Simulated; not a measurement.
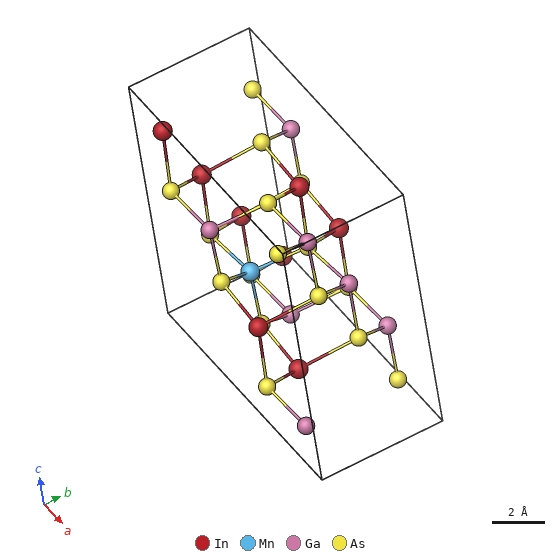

The structure above is drawn in ball-and-stick style and viewed slightly off an axis. The supercell is outlined; an atom on or near a face, edge or corner is repeated at each equivalent position. The host is InGaAs$_{2}$, in a cell of 32 sites, and the cell is neutral.

What has been changed against the perfect crystal?

Manganese on a gallium site (a substitutional impurity). It is bonded to four As in a distorted tetrahedral arrangement at about 2.5 Å.

Theory: DFT PBE, scalar-relativistic, plane waves, PAW. Numerical settings: plane waves up to 420 eV, 3×3×3 k-points, Gaussian smearing of 0.1 eV, collinear spins.

Is there a net spin in the supercell?

Yes, a net moment of 4.0 μB per cell in this solution.

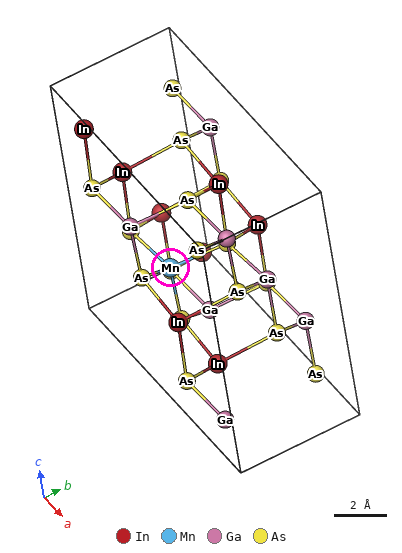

The same cell with a ring at the defect's site.

The atoms were relaxed in the host's cell with the program, DFT PBE, scalar-relativistic, plane waves, PAW.

Time and hardware: the PBE relaxation behind this (32 atoms in its input) took 7.9 min of wall time on 4 threads of Intel Xeon Platinum 8259CL (Skylake/Cascade Lake), with a peak memory of 5.5 GiB. The machine was shared with other jobs. The program was a development build.
